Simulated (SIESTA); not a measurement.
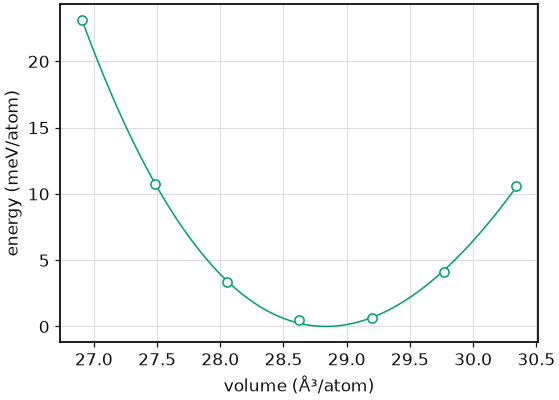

The picture above shows the energy against volume.

Method: DFT in numerical atomic orbitals with pseudopotentials, no spin polarisation; energies at scaled volumes of the given cell, shape and fractions fixed, counted from the fit's minimum, third-order Birch-Murnaghan fit (SIESTA 5.4.2). Level: PBE with D3(BJ).

**For which of these solids was it computed?**
A. SiC, P6_3mc (No. 186)
B. Ta, Im-3m (No. 229)
C. GaSb, F-43m (No. 216)

C, GaSb: energy from 0.46 meV/atom to 23.15 meV/atom, V0 28.84 Å³/atom, B0 48.5 GPa. The others give: SiC, energy from 0.70 meV/atom to 38.59 meV/atom, V0 10.41 Å³/atom, B0 221 GPa; Ta, energy from 0.56 meV/atom to 59.59 meV/atom, V0 17.77 Å³/atom, B0 220 GPa.

For GaSb, limits of the calculation: mulliken charges mean little with such far-reaching orbitals.

For SiC, limits of the calculation: the atomic fractions, and in a volume scan the shape, are frozen while scaling, which makes layered, chain and framework solids too stiff.

For Ta, limits of the calculation: short basis over semicore shells.

Cost: 3 timed runs behind this (PBE+D3(BJ) equation of state) took 4.2 to 14 min of wall time each, on one thread of various AMD EPYC and Intel Xeon processors. The hosts were shared with other jobs, which can slow a run.
